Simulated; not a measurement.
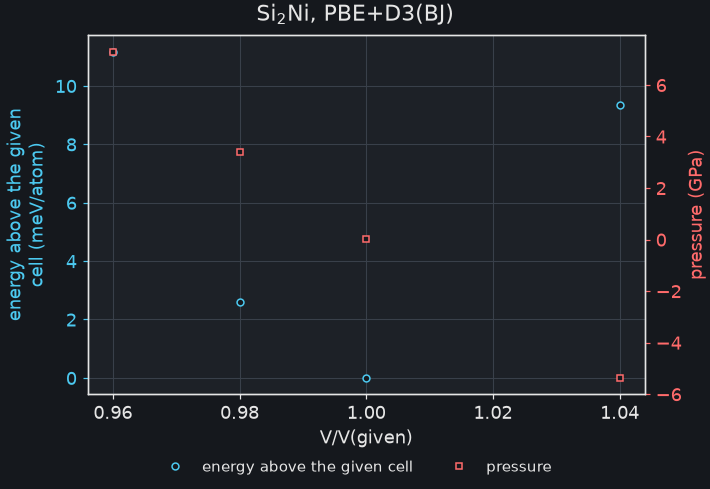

The picture above shows the energy above the given cell and pressure against V/V(given) for Si₂Ni, space group Fm-3m (No. 225).

Structure:
```cif
data_structure
_symmetry_space_group_name_H-M 'P 1'
_symmetry_Int_Tables_number 1
_cell_length_a 3.7997
_cell_length_b 3.7997
_cell_length_c 3.7997
_cell_angle_alpha 60.000
_cell_angle_beta 60.000
_cell_angle_gamma 60.000
_cell_volume 38.79
loop_
_atom_site_label
_atom_site_type_symbol
_atom_site_fract_x
_atom_site_fract_y
_atom_site_fract_z
_atom_site_occupancy
Si1 Si 0.25000 0.25000 0.25000 1
Si2 Si 0.75000 0.75000 0.75000 1
Ni1 Ni 0.00000 0.00000 0.00000 1
```

Method: plane-wave density functional theory, PAW datasets, Gaussian smearing 0.05 eV: equation of state, the given zero-pressure cell scaled in volume with shape and atoms relaxed (as far as symmetry leaves them free). Level: PBE with D3(BJ), collinear spin. The state reached is without moments.

- exact exchange fraction: 0
- fraction rule: fixed
- exchange screening: 0 1/Å
- wave cutoff: 420 eV
- k mesh: 8×8×8

V(given) is 12.93 Å³/atom.

The point at V/V(given) 1.02 is left out of the plot. What does the calculation give there?

| V/V(given) | energy above the given cell (meV/atom) | pressure (GPa) |
| --- | --- | --- |
| 1.02 | 2.48 | −2.89 |

Note: in some of the runs the starting moments died away.

Timing: 5 of the runs behind this (inputs of 3 atoms) took 1.1 to 1.2 s of wall time each (median 1.2 s), on 4 threads of Arm Neoverse V2. Launch command: `dft run input.yaml --threads 4 --pin off --max-ram 8192MiB --backend cpu --events-out ev --progress --plain --runs-dir out`. The hosts were shared with other jobs. The program was a development build.
